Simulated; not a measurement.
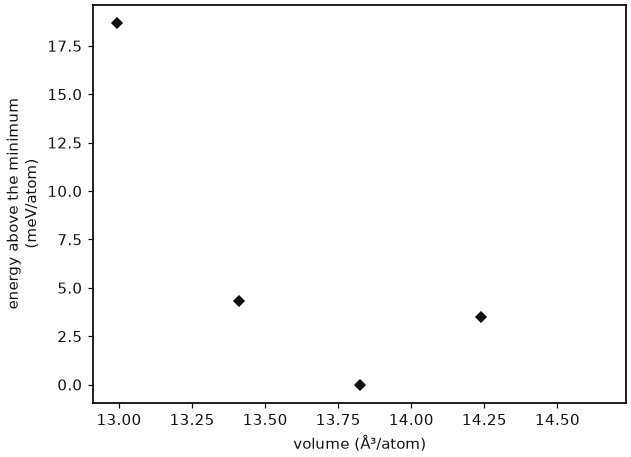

The figure shows the energy above the minimum against volume for CaFe₂P₂, space group I4/mmm (No. 139).

Cell as given: a = 5.514 Å, b = 5.514 Å, c = 5.514 Å, α = 139.84°, β = 139.84°, γ = 58.10°; 5 atoms.

Method: third-order Birch-Murnaghan fit to density functional energies at scaled volumes of the given relaxed cell, shape and atoms relaxed at each volume (as far as symmetry leaves them free); energies count from the fitted minimum; plane waves with PAW datasets, Γ-centred k mesh. Level: PBEsol, no spin polarisation.

wave cutoff 420 eV; k mesh 14×14×14; occupations Gaussian; smearing width 0.1 eV.

The point at volume 14.653 Å³/atom is left out of the plot. What does the calculation give there?

```csv
volume (Å³/atom),energy above the minimum (meV/atom)
14.653,12.8
```

Limits of the calculation: no spin polarisation, a magnetic state may lie lower; pressure derivative unusual.

Wall times with 5 atoms in the input, where recorded: PBEsol cell relaxation, 40 s; PBEsol fixed-volume relaxation (4 runs), 36 to 51 s each. They ran on 2 threads of Intel Xeon Platinum 8488C (Sapphire Rapids). This isn't a like-for-like benchmark. The hosts were shared, and the program was a development build.
